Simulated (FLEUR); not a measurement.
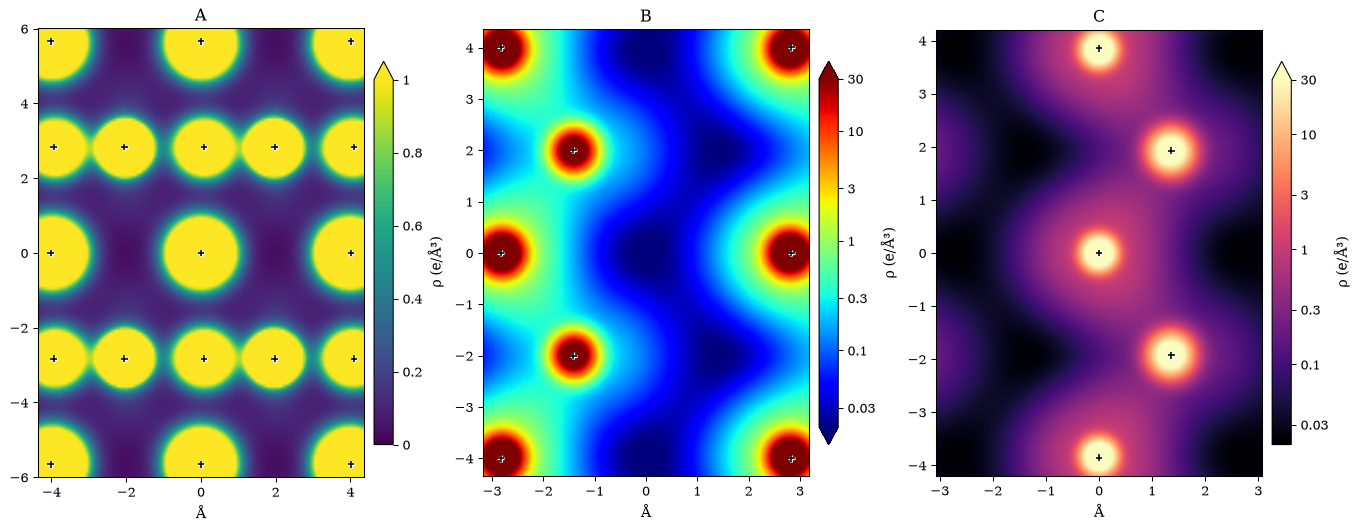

The total electron density of 3 systems, each on a plane through atoms (crosses mark nuclei in the plane).

These are results of Kohn-Sham DFT of a periodic cell, PBE, all-electron (FLEUR MaX-R8.1 (later development tree)), not measurements.

System 1: BaTiO3, the (110) plane of the conventional cell. Space group P4mm.

```
Ba Ti O
1.0
     3.99980    0.00000    0.00000
     0.00000    3.99980    0.00000
     0.00000    0.00000    4.01800
Ba Ti O
1 1 3
Direct
  0.00000 0.00000 0.00000
  0.50000 0.50000 0.49000
  0.00000 0.50000 0.51700
  0.50000 0.00000 0.51700
  0.50000 0.50000 0.01900
```

System 2: AlP, the (011) plane of the conventional cell. Space group F-43m.

```
CELL_PARAMETERS angstrom
5.45100 0.00000 0.00000
0.00000 0.00000 -5.45100
0.00000 5.45100 0.00000
ATOMIC_POSITIONS crystal
P 0.75000 0.75000 0.25000
P 0.25000 0.75000 0.75000
P 0.25000 0.25000 0.25000
P 0.75000 0.25000 0.75000
Al 0.50000 0.50000 0.00000
Al 0.00000 0.50000 0.50000
Al 0.00000 0.00000 0.00000
Al 0.50000 0.00000 0.50000
```

System 3: AlAs, the (101) plane of the conventional cell. Space group F-43m.

```cif
data_structure
_symmetry_space_group_name_H-M 'P 1'
_symmetry_Int_Tables_number 1
_cell_length_a 5.6608
_cell_length_b 5.6608
_cell_length_c 5.6608
_cell_angle_alpha 90.000
_cell_angle_beta 90.000
_cell_angle_gamma 90.000
_cell_volume 181.40
loop_
_atom_site_label
_atom_site_type_symbol
_atom_site_fract_x
_atom_site_fract_y
_atom_site_fract_z
_atom_site_occupancy
As1 As 0.75000 0.75000 0.25000 1
As2 As 0.25000 0.75000 0.75000 1
As3 As 0.25000 0.25000 0.25000 1
As4 As 0.75000 0.25000 0.75000 1
Al1 Al 0.50000 0.50000 0.00000 1
Al2 Al 0.00000 0.50000 0.50000 1
Al3 Al 0.00000 0.00000 0.00000 1
Al4 Al 0.50000 0.00000 0.50000 1
```

### Which map belongs to which system?

Panel A is system 1, BaTiO3: the plane holds Ba, Ti and O. Ti–O (1.89 Å): ρ is about 0.88 e/Å³ halfway. Panel B is system 3, AlAs: the plane holds As and Al. Al–As (2.45 Å): ρ at the midpoint is about 0.48 e/Å³. Panel C is system 2, AlP: the plane holds P and Al. Al–P (2.36 Å): ρ is about 0.52 e/Å³ halfway.

Wall times: PBE band structure (5 atoms), 2.1 min; PBE single point (2 runs, 2 atoms), 2.1 to 3.4 min each. They ran on one thread of Arm Neoverse V1 or Arm Neoverse V2. Launch command of the longest: `inpgen -f crystal.txt -profile fastHighL; fleur_MPI`. The times give a sense of scale, and aren't a controlled comparison. The hosts were shared, so the times are rough.
